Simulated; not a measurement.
# MnO: single-point calculation

MnO (6 atoms in the cell), computed with DFT, PBE, PAW, plane waves, scalar-relativistic.

The structure derives from an entry of the Crystallography Open Database. It belongs to a series of runs on one base structure; here: parallel moments along z. Figures and captions count atoms from 1; the log counts them from 0 in places.

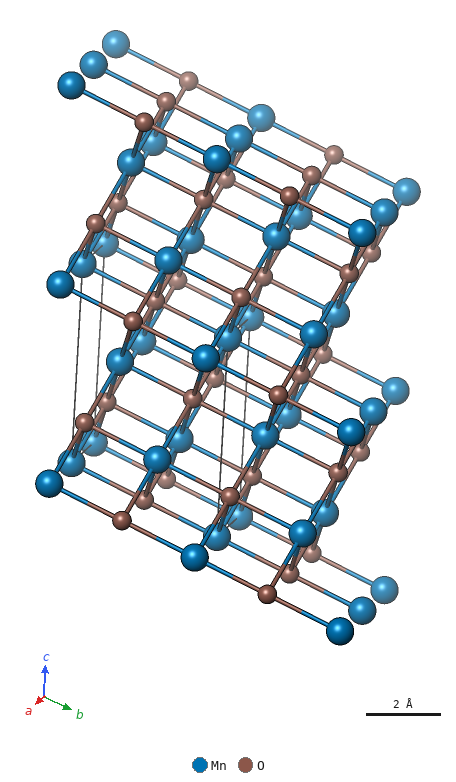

*The structure as given in the input (ball-and-stick view of the reduced cell, repeated 2 × 2 × 2, seen slightly off an axis).*

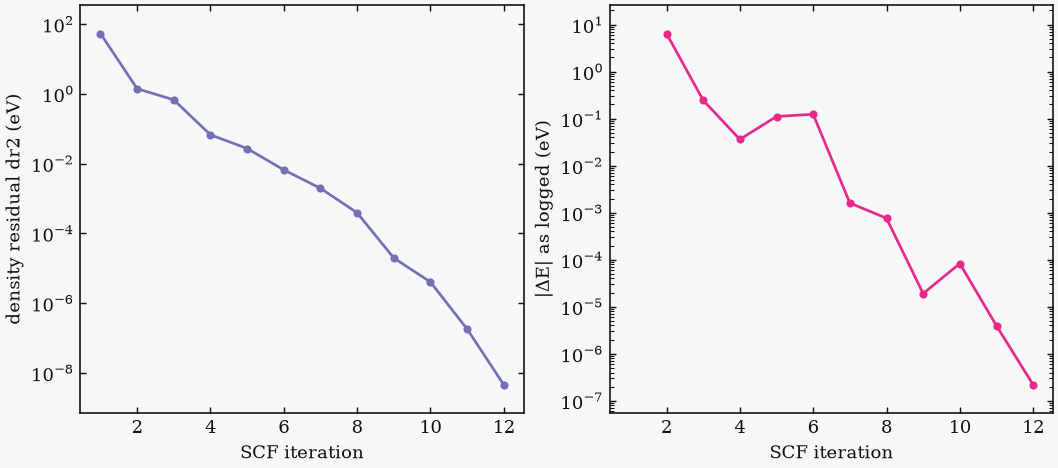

*Convergence of the self-consistent field: density residual dr2 and size of the energy change against the SCF iteration.*

The residual falls at every step.

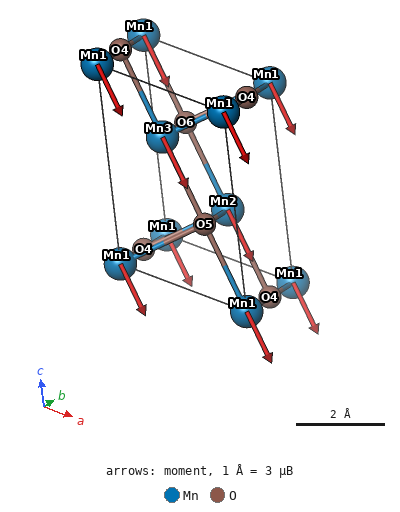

*Magnetic moments of the sites as red arrows (ball-and-stick view of the reduced cell, seen slightly off an axis; atoms are numbered from 1 in the order of the input); small moments hardly show.*

Site moments: all 3 Mn atoms (4.01 μB); all 3 O atoms (0.22 μB). They are counted near the atoms and needn't add up to the moment of the cell.

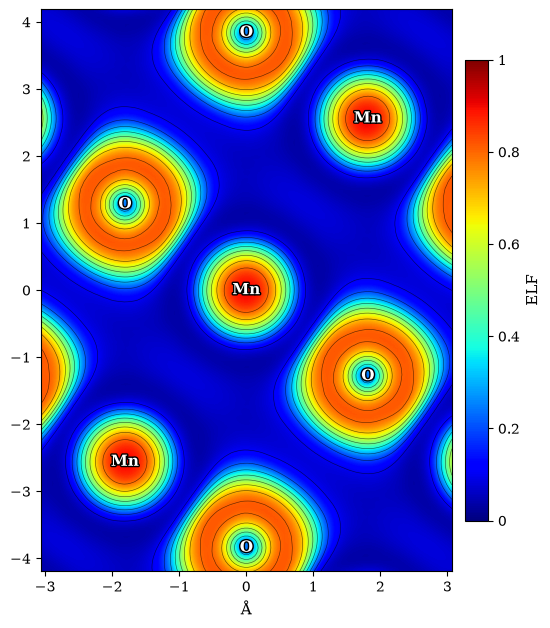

*Electron localisation function on the (111) plane of the calculation cell.*

The section cuts through Mn and O sites. Mn–O (2.22 Å): the ELF is about 0.10 at the midpoint; no shared pair; the contact is polar. The strong features right at Mn lie inside the PAW spheres (semicore, d or f shells) and say nothing about bonding. The fields are those of the smooth PAW valence density.

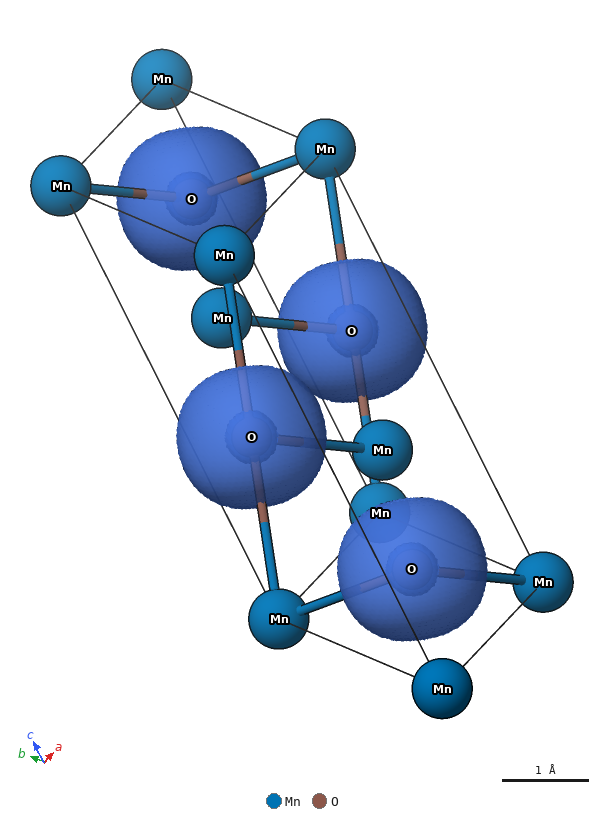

*Isosurface of the electron localisation function at 0.65 (blue), seen slightly off an axis. Only the valence region is drawn (cores and ρ < 0.01 e/Å³ removed). Sticks mark near contacts. The outline is the calculation cell.*

Along the contacts the grid gives the following. Mn–O (2.22 Å): the ELF is about 0.10 at the midpoint; no shared pair; the contact is polar.

The input and output of the run follow.

## The input
```yaml
crystal:
  lattice:
    - [2.21725, 2.21725, 4.4345]
    - [4.4345, 2.21725, 2.21725]
    - [4.4345, 6.65175, 2.21725]
  atoms:
    - { symbol: Mn, position: [0.0, 0.0, 0.0], spin: 4.5, spin_axis: [0.0, 0.0, 4.5] }
    - { symbol: Mn, position: [0.3333333, 0.6666667, 0.6666667], spin: 4.5, spin_axis: [0.0, 0.0, 4.5] }
    - { symbol: Mn, position: [0.6666667, 0.3333333, 0.3333333], spin: 4.5, spin_axis: [0.0, 0.0, 4.5] }
    - { symbol: O, position: [0.0, 0.5, 0.5] }
    - { symbol: O, position: [0.3333333, 0.1666667, 0.1666667] }
    - { symbol: O, position: [0.6666667, 0.8333333, 0.8333333] }
hamiltonian:
  xc: pbe
  pseudopotentials: { kind: paw }
  noncollinear_xc: multicollinear
basis:
  ecutwfc: 420
kpoints:
  mp_grid: { grid: [4, 5, 3] }
scf:
  occupations: { method: fermi_dirac, width: 0.02 }
  lower_state_search: "off"
  max_iter: 150
output:
  forces: true
  stress: true
  write_density: true
  write_potential: true
  elf: true
  volumetric_format: npy
magnetization:
  noncollinear: true
```

Command:
```bash
dft run input.yaml --threads 4 --pin off --max-ram 9216MiB --backend cpu --events-out ev --progress --plain --runs-dir out
```

## What the program printed
```
Warning: crystal.symmetry: narrowed to the stabiliser of the k-point mesh — unitary ops 24 → 6, anti-unitary 24 → 6; excluded 36 operations that carry a point of the 4×5×3 mesh (shift [0, 0, 0]) off the mesh (the run samples exactly the mesh kpoints.mp_grid names, as under crystal.symmetry.detect: false, and its converged state has the mesh's symmetry, not the crystal's; ε∞, the Born charges and the force constants of a linear response (`dielectric:` by the response, `phonons.method: dfpt`) are averaged over those of the crystal's operations that the state keeps within a tolerance, where `mesh_tensors`, `unaveraged_element` or `gamma_mean_max_change_ev_ang2` stands beside them; a row that `dielectric.field_direction` solves alone is averaged likewise, with nothing beside; a Γ-centred mesh of equal divisions is mapped onto itself by every operation and keeps the whole group, as does a half-shifted one under kpoints.further_shifts: images)
Engine: dft, aarch64-unknown-linux-gnu
Pseudopotentials: kind: paw
Pseudopotential: Mn, paw, valence charge 15, recommended cutoff 420 eV (normal), Mn.paw
Pseudopotential: O, paw, valence charge 6, recommended cutoff 420 eV (normal), O.paw
Functional definition: PBE
  parameter kappa = 0.804
  parameter beta = 0.06672455060314922
  exchange = pbe_x(kappa = kappa, mu = beta*pi^2/3)
  correlation = pbe_c(beta = beta)
Crystal: 6 atoms, lattice volume = 65.403 Å³
Basis set: ecut = 420 eV, 1273 PW (Γ), exchange–correlation on 80×80×120 points (8 copies of the dense FFT grid, shifted against one another)
Bands: 76, of which v1, the nominal top of the filled ones, is band 63 counted from 1 (62 counted from 0)
Symmetry: 6 space group operations + 6 with time reversal
Moments: of one size on atoms that these operations exchange, one fixing the others by the rotation that the starting moments gave each, and all in one plane where the starting moments lie in one or along one axis (crystal.symmetry.detect: false holds none)
k-points: 31 of 60
Non-local potential: Mn, projectors of the file, l = 0: 3, l = 1: 2, l = 2: 3, l = 3: 1
Non-local potential: O, projectors of the file, l = 0: 2, l = 1: 2, l = 2: 1
PAW form: soft (Blöchl's): semilocal exchange-correlation on the pseudo side does not see the compensation charge
PAW one-centre angular grid: Mn, 590 points (default); XC on 64 Gauss nodes
PAW one-centre angular grid: O, 110 points (default); XC on 64 Gauss nodes
Initial density: superposition of atomic densities (chi_scale 0.1, normalization cell, long waves kept (reshape's long-wave potential 0.00 eV rms))
Starting moments: Σ|m| = 13.5 μB on 3 of 6 sites
Initial wavefunctions: pseudopotential atomic-orbital guess
Functional: x = pbe(κ = 0.804, μ = 0.2195149727645171), c = pbe(β = 0.06672455060314922)
SCF iter   1: F=—  HF=-13404.447603 eV  |F-HF|=—  |Δ(HF+E_count)|=         —  Δρ=2.95e-1  dr2=5.34e1  dr2_m=1.36e0  ethr=3.10e-3  |M|=1.14e1 ∫|m|=1.14e1 μB  |m|>n=0.0e0 m-floor=0.0e0 τ_xc=0.0e0  β_m=0.30  ⟨swp⟩=5.4  Hψ=6933  notcnv=0
preconditioner: auto → Kerker (q_TF=auto, 2.711 Å⁻¹)  [metal: Δε(μ)=0.005 eV  Ē_g=6.182 eV  σ=0.020 eV  W_gap=0.06  n_scr=20 (ndim 8)  ℏωp=28.7 eV  f_vac=0.000  D(μ)=4.48/eV (n_scr^D=38)]
spin=Noncollinear: Kerker preconditioning applied to the charge; magnetization (m_x, m_y, m_z) channels mix plain (no charge-response kernel on spin).
SCF iter   2: F=—  HF=-13397.989278 eV  |F-HF|=—  |Δ(HF+E_count)|=    6.46e0  Δρ=4.83e-2  dr2=1.40e0  dr2_m=3.37e-1  ethr=3.10e-3  |M|=1.37e1 ∫|m|=1.37e1 μB  |m|>n=0.0e0 m-floor=0.0e0 τ_xc=0.0e0  β_m=1.00  ⟨swp⟩=3.9  Hψ=5851  notcnv=0  defer=51
SCF iter   3: F=—  HF=-13398.234802 eV  |F-HF|=—  |Δ(HF+E_count)|=   2.46e-1  Δρ=3.34e-2  dr2=6.68e-1  dr2_m=4.13e-2  ethr=2.23e-3  |M|=1.40e1 ∫|m|=1.40e1 μB  |m|>n=0.0e0 m-floor=0.0e0 τ_xc=0.0e0  β_m=1.00  ⟨swp⟩=2.0  Hψ=3935  notcnv=0  defer=137
SCF iter   4: F=—  HF=-13398.271001 eV  |F-HF|=—  |Δ(HF+E_count)|=   3.62e-2  Δρ=1.48e-2  dr2=6.66e-2  dr2_m=4.30e-3  ethr=1.06e-3  |M|=1.40e1 ∫|m|=1.40e1 μB  |m|>n=0.0e0 m-floor=0.0e0 τ_xc=0.0e0  β_m=0.30  ⟨swp⟩=3.1  Hψ=4591  notcnv=0  defer=137
Mixer restart at iter 4: flushing history
spin-set hold released at iteration 4 (site moments contracting): the magnetisation degrees of freedom join the quasi-Newton model from the next iteration; the mixer history was flushed
SCF iter   5: F=—  HF=-13398.381689 eV  |F-HF|=—  |Δ(HF+E_count)|=   1.11e-1  Δρ=9.63e-3  dr2=2.69e-2  dr2_m=1.38e-3  ethr=1.06e-4  |M|=1.40e1 ∫|m|=1.40e1 μB  |m|>n=0.0e0 m-floor=0.0e0 τ_xc=0.0e0  β_m=0.63  ⟨swp⟩=2.3  Hψ=2980  notcnv=0  defer=163
SCF iter   6: F=—  HF=-13398.505307 eV  |F-HF|=—  |Δ(HF+E_count)|=   1.24e-1  Δρ=4.05e-3  dr2=6.56e-3  dr2_m=1.13e-3  ethr=4.27e-5  |M|=1.41e1 ∫|m|=1.41e1 μB  |m|>n=0.0e0 m-floor=0.0e0 τ_xc=0.0e0  β_m=0.64  ⟨swp⟩=3.1  Hψ=4500  notcnv=0  defer=163
SCF iter   7: F=—  HF=-13398.506912 eV  |F-HF|=—  |Δ(HF+E_count)|=   1.61e-3  Δρ=1.87e-3  dr2=1.95e-3  dr2_m=5.16e-4  ethr=1.04e-5  |M|=1.41e1 ∫|m|=1.41e1 μB  |m|>n=0.0e0 m-floor=0.0e0 τ_xc=0.0e0  β_m=0.80  ⟨swp⟩=2.9  Hψ=3763  notcnv=0  defer=163
SCF iter   8: F=—  HF=-13398.507674 eV  |F-HF|=—  |Δ(HF+E_count)|=   7.62e-4  Δρ=8.54e-4  dr2=3.87e-4  dr2_m=7.92e-5  ethr=3.10e-6  |M|=1.42e1 ∫|m|=1.42e1 μB  |m|>n=0.0e0 m-floor=0.0e0 τ_xc=0.0e0  β_m=0.77  ⟨swp⟩=2.3  Hψ=3462  notcnv=0  defer=163
SCF iter   9: F=—  HF=-13398.507693 eV  |F-HF|=—  |Δ(HF+E_count)|=   1.91e-5  Δρ=2.82e-4  dr2=1.95e-5  dr2_m=1.19e-5  ethr=6.14e-7  |M|=1.42e1 ∫|m|=1.42e1 μB  |m|>n=0.0e0 m-floor=0.0e0 τ_xc=0.0e0  β_m=0.89  ⟨swp⟩=2.0  Hψ=3921  notcnv=0  defer=163
SCF iter  10: F=—  HF=-13398.507777 eV  |F-HF|=—  |Δ(HF+E_count)|=   8.31e-5  Δρ=8.88e-5  dr2=4.00e-6  dr2_m=3.89e-7  ethr=3.10e-8  |M|=1.42e1 ∫|m|=1.42e1 μB  |m|>n=0.0e0 m-floor=0.0e0 τ_xc=0.0e0  β_m=0.94  ⟨swp⟩=2.0  Hψ=3323  notcnv=0  defer=163
SCF iter  11: F=—  HF=-13398.507781 eV  |F-HF|=—  |Δ(HF+E_count)|=   3.94e-6  Δρ=2.65e-5  dr2=1.79e-7  dr2_m=1.05e-7  ethr=6.35e-9  |M|=1.42e1 ∫|m|=1.42e1 μB  |m|>n=0.0e0 m-floor=0.0e0 τ_xc=0.0e0  β_m=0.97  ⟨swp⟩=2.0  Hψ=3110  notcnv=0  defer=163
SCF iter  12: F=-13398.507781 eV  HF=-13398.507781 eV  |F-HF|=3.35e-9  |Δ(HF+E_count)|=   2.19e-7  Δρ=4.89e-6  dr2=4.51e-9  dr2_m=3.58e-9  ethr=1.59e-10  |M|=1.42e1 ∫|m|=1.42e1 μB  |m|>n=0.0e0 m-floor=0.0e0 τ_xc=0.0e0  ⟨swp⟩=13.7  Hψ=16394  notcnv=0
SCF 1 converged in 12 iterations: F = -13398.507781 eV  dr2 = 4.51e-9
  greatest PAW one-centre occupation: 1.002 electrons in one spin orbital (limit 2), on the Mn atom at site 2 (counted from 0), in its partial waves of l = 1
SCF converged after 12 iterations
Stability not checked: this state was not tested for a lower state beside it, because this non-collinear magnet's GGA is evaluated by the locally collinear projection, under which the energy is not smooth in the magnetisation (locally_collinear_gga; see scf.lower_state_search)
Magnetization: |M| = 14.1638 μB,  M = (+0.0000, +0.0000, +14.1638) μB
Absolute magnetization: 14.1638 μB (∫|m|, with the PAW one-centre terms)
Moment direction: held on its axis by an average over the rotations of spin about it
  site 0: m = (+0.0000, +0.0000, +4.0092) μB, |m| = 4.0092 μB  (R = 0.91 Å)
  site 1: m = (+0.0000, +0.0000, +4.0092) μB, |m| = 4.0092 μB  (R = 0.91 Å)
  site 2: m = (+0.0000, +0.0000, +4.0092) μB, |m| = 4.0092 μB  (R = 0.91 Å)
  site 3: m = (+0.0000, +0.0000, +0.2244) μB, |m| = 0.2244 μB  (R = 0.91 Å)
  site 4: m = (+0.0000, +0.0000, +0.2244) μB, |m| = 0.2244 μB  (R = 0.91 Å)
  site 5: m = (+0.0000, +0.0000, +0.2244) μB, |m| = 0.2244 μB  (R = 0.91 Å)
Free energy (F): -13398.507781 eV
Harris-Foulkes:  -13398.507781 eV  (|F-HF|=3.35e-9)
Internal energy: -13398.500881 eV  (E = F + TS)
E sigma→0 (E₀):  -13398.504331 eV
Entropy (-TS):   -0.006899 eV (-1.150 meV/atom)
Fermi energy:    13.572905 eV
--- Per-component energies (eV) ---
  E_band       = -735.729855
  E_kinetic    = 1422.721839
  E_local      = -6666.437454  (includes V_loc(G=0)·N_el)
  E_nonlocal   = 907.242111
  E_hartree    = 2673.292530
  E_xc         = -553.825769
  E_vxc        = -707.526717  (∫ρ·V_xc dr)
  E_paw        = -4397.476174  (= ΣΔE_a)
  E_vpaw       = -1038.320617  (= ΣTr[D̂ρ^β])
  E_aug_tail   = 0.007116  (compensation charges beyond the density's cutoff)
  E_ewald      = -6784.025080
  E_smearing   = -0.006899  (= −TS)
  E_closure    = -0.000000  (closes the sum)
  Σ components = -13398.507781   (vs F -13398.507781, Δ=0.00e0)
--- Forces (eV/Å), atoms counted from 1 ---
  atom   1  Mn     0.00000000     0.00000000     0.00000000
  atom   2  Mn     0.00000000     0.00000000    -0.00000000
  atom   3  Mn     0.00000000    -0.00000000     0.00000000
  atom   4  O      0.00000000     0.00000000     0.00000000
  atom   5  O      0.00000000    -0.00000000     0.00000000
  atom   6  O      0.00000000     0.00000000     0.00000000
  max |Σ_I F_I| component: 1.01e-28 eV/Å
--- Stress (GPa, compression-positive) ---
       -0.013311       0.109266      -0.032334
        0.109266       0.221561      -0.044693
       -0.032334      -0.044693       0.098620
  P = ⅓ Tr σ = 0.1023 GPa (1.023 kbar)
--- Band table (eV; the first three rows and the last of 31) ---
  k-point 0: bands = ["-68.0557", "-68.0472", "-68.0472", "-63.3335", "-63.3234", "-63.3234", "-36.8486", "-36.8486", "-36.8371", "-36.8371", "-36.8060", "-36.7998", "-36.7998", "-36.7987", "-36.7780", "-32.2189", "-32.2189", "-32.2106", "-32.2106", "-32.1763", "-32.1763", "-32.1657", "-32.1599", "-32.1527", "-6.8208", "-6.3922", "-5.7821", "-5.7821", "-5.3815", "-5.3815", "6.3897", "6.3897", "6.9332", "6.9332", "7.2482", "7.2482", "7.6489", "7.6489", "7.6700", "7.6700", "8.6964", "8.6964", "9.7245", "9.7282", "9.7320", "10.0971", "10.1043", "10.1076", "10.3111", "10.3328", "10.3395", "10.8579", "10.8682", "10.8682", "10.8694", "11.2498", "11.2498", "11.6016", "11.6016", "11.9463", "11.9463", "13.0307", "13.1457", "13.1457", "14.2396", "14.2486", "14.2601", "14.3220", "14.5454", "14.5454", "14.8794", "14.9004", "15.4995", "15.4995", "15.5753", "15.5753"]
  k-point 1: bands = ["-68.0530", "-68.0486", "-68.0485", "-63.3304", "-63.3251", "-63.3250", "-36.8581", "-36.8557", "-36.8264", "-36.8179", "-36.8176", "-36.8041", "-36.7968", "-36.7937", "-36.7848", "-32.2380", "-32.2282", "-32.1908", "-32.1848", "-32.1797", "-32.1738", "-32.1691", "-32.1689", "-32.1591", "-6.4724", "-6.0538", "-5.9216", "-5.8120", "-5.5182", "-5.4176", "5.3846", "6.0926", "6.2486", "6.8976", "7.3141", "7.3399", "7.4232", "7.5056", "7.9895", "8.1839", "8.4639", "8.4670", "8.5627", "8.6154", "8.7319", "8.9337", "9.4617", "9.5689", "10.3068", "10.4313", "10.8808", "11.0673", "11.1735", "11.2178", "11.3413", "11.5730", "11.6260", "11.6630", "12.2256", "12.4737", "12.6551", "13.2577", "13.6804", "13.9574", "14.0094", "14.8943", "14.9315", "15.2900", "15.3315", "15.3816", "15.3977", "15.4880", "15.5213", "15.6660", "15.6770", "16.1283"]
  k-point 2: bands = ["-68.0527", "-68.0478", "-68.0472", "-63.3300", "-63.3242", "-63.3234", "-36.8527", "-36.8454", "-36.8329", "-36.8277", "-36.8243", "-36.8083", "-36.8043", "-36.7998", "-36.7871", "-32.2247", "-32.2217", "-32.2066", "-32.1948", "-32.1909", "-32.1810", "-32.1771", "-32.1666", "-32.1626", "-6.4264", "-6.0094", "-5.8385", "-5.8085", "-5.4371", "-5.4061", "6.0714", "6.4233", "6.8616", "7.1873", "7.1896", "7.2911", "7.3770", "7.5429", "7.7655", "8.0431", "8.1487", "8.2220", "8.3100", "8.5000", "8.5982", "8.7595", "9.3279", "9.4605", "10.4485", "10.6404", "10.8257", "10.9191", "11.1073", "11.2531", "11.3408", "11.5468", "11.5899", "11.6226", "11.7881", "12.3994", "12.6007", "12.8465", "12.9197", "14.1803", "14.2730", "14.3330", "14.8194", "15.0437", "15.2134", "15.2702", "15.5261", "15.6690", "15.7306", "15.7466", "15.8596", "15.8671"]
  k-point 30: bands = ["-68.0524", "-68.0491", "-68.0480", "-63.3296", "-63.3257", "-63.3243", "-36.8562", "-36.8543", "-36.8250", "-36.8196", "-36.8146", "-36.8096", "-36.8022", "-36.7921", "-36.7890", "-32.2357", "-32.2214", "-32.1935", "-32.1899", "-32.1827", "-32.1767", "-32.1733", "-32.1658", "-32.1626", "-6.3697", "-5.9546", "-5.9222", "-5.9162", "-5.5168", "-5.5158", "5.7134", "6.3006", "6.5678", "7.0094", "7.0449", "7.4185", "7.6659", "7.8370", "7.9700", "8.0610", "8.0960", "8.3860", "8.5345", "8.7698", "8.7816", "8.8727", "9.2065", "9.3306", "10.1881", "10.6110", "10.8735", "10.8851", "11.1046", "11.2491", "11.3606", "11.5509", "11.5797", "11.7221", "11.9151", "12.4274", "12.9054", "12.9484", "13.4118", "13.4870", "14.4488", "14.6954", "14.7175", "15.0816", "15.4114", "15.5003", "15.5216", "15.5439", "15.7733", "15.7887", "15.8121", "16.1183"]
```

## Summary

| quantity | value |
| --- | --- |
| outcome | converged |
| space group (tolerance 0.01 Å) | Fm-3m (225) |
| electrons treated | 63 |
| free energy | −13398.5078 eV |
| Fermi energy | 13.573 eV |
| net moment of the cell | 14.16 μB |
| integrated absolute moment | 14.16 μB |
| pressure | 0.10 GPa |
| largest force (length of the vector) | under 0.001 eV/Å |
| hardware | 4 threads of Arm Neoverse V1, 24 GiB of memory available, shared host |
| wall time | 18 s (CPU time 70 s) |
| peak memory | 0.78 GiB |

Warnings of the run: the k-point mesh lowers the symmetry that the run can use. The k-point mesh may be coarse for a cell of this size, so the results may not be converged.
